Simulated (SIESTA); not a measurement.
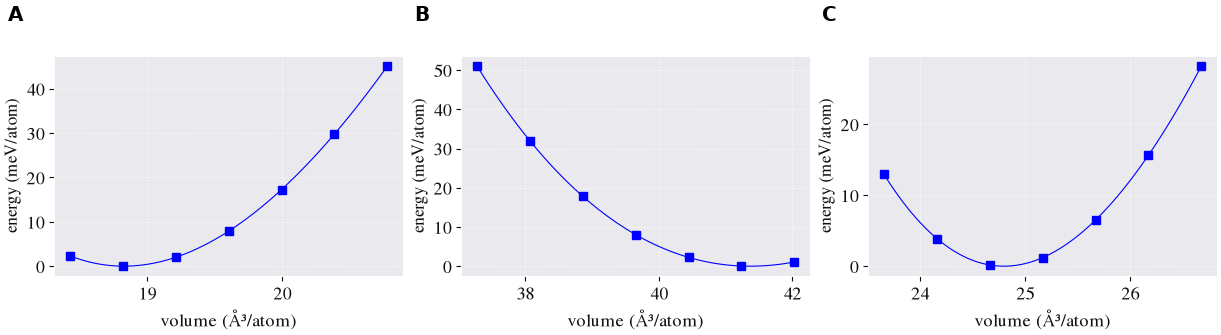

Each panel shows the energy against volume for one of these solids: BaTe, Fm-3m (No. 225); InP, F-43m (No. 216); ZnS, P6_3mc (No. 186).

How it was computed, with SIESTA 5.4.2: DFT in numerical atomic orbitals with pseudopotentials, no spin polarisation; energies at scaled volumes of the given cell, shape and fractions fixed, counted from the fit's minimum, third-order Birch-Murnaghan fit. Level: LDA.

Q: Which panel belongs to which solid?

A: A is ZnS (energy from 0.00 meV/atom to 45.14 meV/atom, V0 18.83 Å³/atom, B0 84.8 GPa); B is BaTe (energy from 0.04 meV/atom to 51.04 meV/atom, V0 41.37 Å³/atom, B0 33.6 GPa); C is InP (energy from 0.18 meV/atom to 28.22 meV/atom, V0 24.8 Å³/atom, B0 72.5 GPa).

For BaTe, limits of the calculation: mulliken charges of long orbitals.

For InP, limits of the calculation: mulliken charges of long orbitals.

For ZnS, limits of the calculation: mulliken charges of long orbitals; short basis over semicore shells; valence orbitals made in semicore potential; the atomic fractions, and in a volume scan the shape, are frozen while scaling, which makes layered, chain and framework solids too stiff.

Run times: 3 timed runs behind this (LDA equation of state; inputs of 2 to 4 atoms) took 2.1 to 4.5 min of wall time each, on one thread of Arm Neoverse V1 or Arm Neoverse V2. The hosts were shared, so the times are rough.
